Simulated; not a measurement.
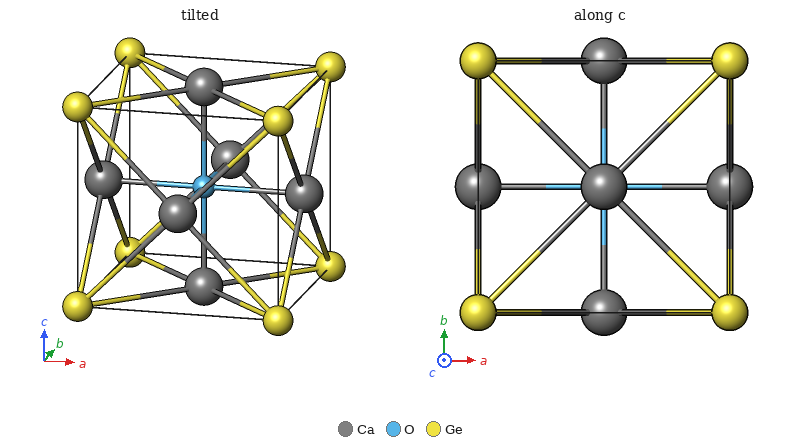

Structure drawing (ball-and-stick), viewed slightly off an axis and along the c axis. The edges of the conventional unit cell are marked. Cell: a = 4.74 Å, b = 4.74 Å, c = 4.74 Å, α = 90.00°, β = 90.00°, γ = 90.00°.

What is drawn is a structure as deposited in the Crystallography Open Database, scaled to 100.9 % of the listed volume; it hasn't been relaxed. A calculation with the program used it as input.

### Describe the crystal.

The solid is Ca3GeO. It takes space group Pm-3m (No. 221) on a primitive cubic lattice. This arrangement goes by the name cubic antiperovskite. One cell contains 3 Ca, 1 Ge, 1 O, 5 atoms in all. Each Ca atom is coordinated by four Ge and two O in a distorted octahedral arrangement (about 3.4 Å to Ge, 2.4 Å to O). Each O atom is coordinated by six Ca in an octahedral arrangement at about 2.4 Å. Around each Ge lie twelve Ca in a cuboctahedral arrangement at about 3.4 Å. The bonds build a three-dimensional framework.

Electronic-structure method: unnamed code, DFT, PAW plane waves, r2SCAN. Parameters: an energy cutoff of 500 eV, Brillouin-zone sampling on a 6×6×6 mesh, Methfessel-Paxton smearing of 0.017 eV, no spin polarisation.

### Is the electronic structure metallic or gapped?

A semiconductor at this level, with a gap of 0.27 eV on the k-mesh.

### How are the electrons shared out in a Bader analysis?

Ca +1.37 e; Ge -2.55 e; O -1.56 e.

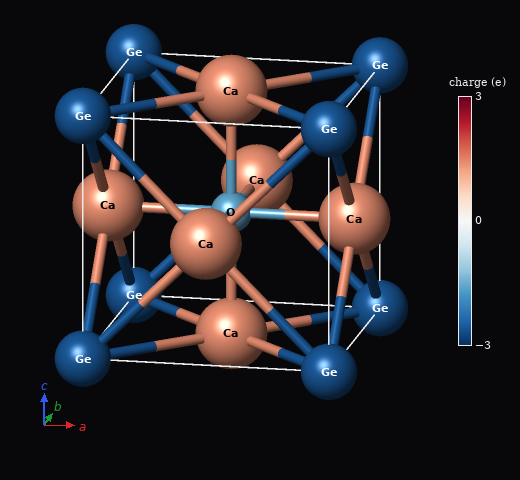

The atoms coloured by those charges. The run's cell of 5 atoms is drawn.

### Is this an equilibrium geometry for the method given?

No. All forces vanish to within 0.01 eV/Å. The pressure is -1.5 GPa, so the cell would contract.

The run behind this (5 atoms in its input) took 34 s of wall time on one thread (processor not recorded). The program was a development build.
